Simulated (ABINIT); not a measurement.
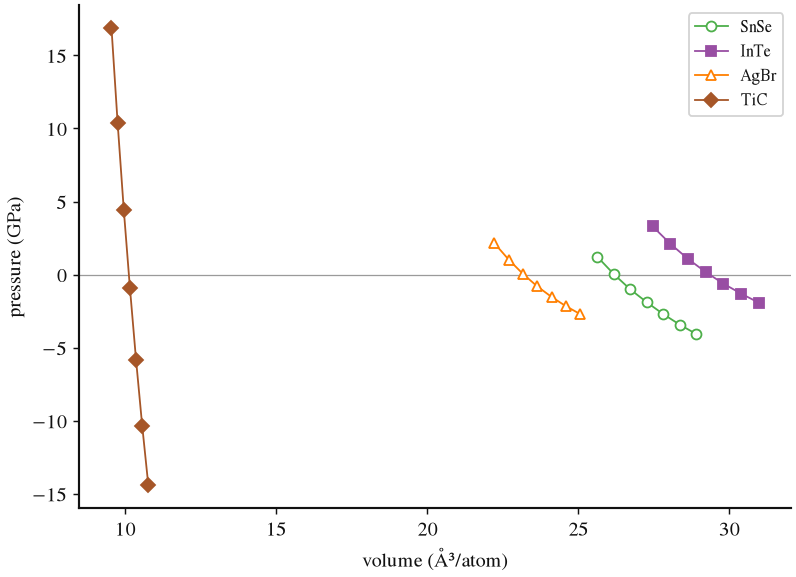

The figure shows the pressure against volume, with one curve for each compound, for AgBr, InTe, SnSe and TiC (all in space group Fm-3m (No. 225)).

Computed with ABINIT 10.8.3: plane-wave DFT, no spin polarisation; energies at scaled volumes of the given cell, shape and fractions fixed, counted from the fit's minimum, third-order Birch-Murnaghan fit. Level: PBE with D2.

- occupations: Fermi–Dirac
- smearing width: 0.05 eV
- potentials: JTH PAW PBE v2.0

Settings that differ: SnSe: wave cutoff 599 eV, k mesh 8×8×8; InTe: wave cutoff 599 eV, k mesh 8×8×8; AgBr: wave cutoff 463 eV, k mesh 8×8×8; TiC: wave cutoff 517 eV, k mesh 11×11×11.

The numbers behind the figure:

SnSe:
| volume (Å³/atom) | pressure (GPa) |
| --- | --- |
| 25.63 | 1.21 |
| 26.18 | 0.02 |
| 26.73 | −1.02 |
| 27.27 | −1.90 |
| 27.82 | −2.71 |
| 28.36 | −3.43 |
| 28.91 | −4.07 |

InTe:
| volume (Å³/atom) | pressure (GPa) |
| --- | --- |
| 27.46 | 3.29 |
| 28.05 | 2.10 |
| 28.63 | 1.07 |
| 29.22 | 0.17 |
| 29.80 | −0.62 |
| 30.39 | −1.30 |
| 30.97 | −1.92 |

AgBr:
| volume (Å³/atom) | pressure (GPa) |
| --- | --- |
| 22.23 | 2.14 |
| 22.70 | 1.02 |
| 23.17 | 0.04 |
| 23.64 | −0.81 |
| 24.12 | −1.53 |
| 24.59 | −2.16 |
| 25.06 | −2.70 |

TiC:
| volume (Å³/atom) | pressure (GPa) |
| --- | --- |
| 9.55 | 16.86 |
| 9.75 | 10.37 |
| 9.95 | 4.45 |
| 10.16 | −0.90 |
| 10.36 | −5.83 |
| 10.56 | −10.33 |
| 10.77 | −14.41 |

Caveats: pressures at fixed basis lie under the slope of the energies.

Run times: 4 timed runs behind this (PBE+D2 equation of state; inputs of 2 atoms) needed 68 s to 2.6 min of wall time each, on one thread of various Arm Neoverse and Intel Xeon processors. Launch command: `abinit run.abi > log 2>&1`. The hosts were shared with other jobs.
